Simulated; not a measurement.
ZrO, space group Fm-3m (No. 225), a = 4.620 Å, b = 4.620 Å, c = 4.620 Å, α = 90.00°, β = 90.00°, γ = 90.00°

| site | Wyckoff | x | y | z |
| --- | --- | --- | --- | --- |
| Zr | 4a | 0.0000 | 0.0000 | 0.0000 |
| O | 4b | 0.0000 | 0.0000 | 0.5000 |

Origin: a calculation's input that goes back to an entry of the Crystallography Open Database (an earlier step may have relaxed or displaced it).

**Describe the coordination of Zr.**

ZrO6: an essentially ideal octahedron (coordination number 6, S = 0.00; next best trigonal prism, S = 16.7). Bonds: 6 × Zr–O 2.31 Å. The next neighbour, not counted, lies at 3.27 Å.

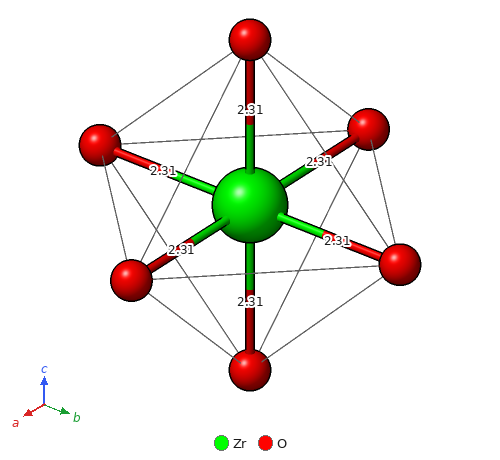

The polyhedron about Zr. The shape measure S (0 to 100) is the computed least-squares distance from an ideal polyhedron; S = 0 means ideal.

The PBE single point behind this (16 atoms in its input) took 1.4 s of wall time on 4 threads of AMD EPYC 7R43 (Zen 3). The host was shared, so the time is rough. The program was a development build.
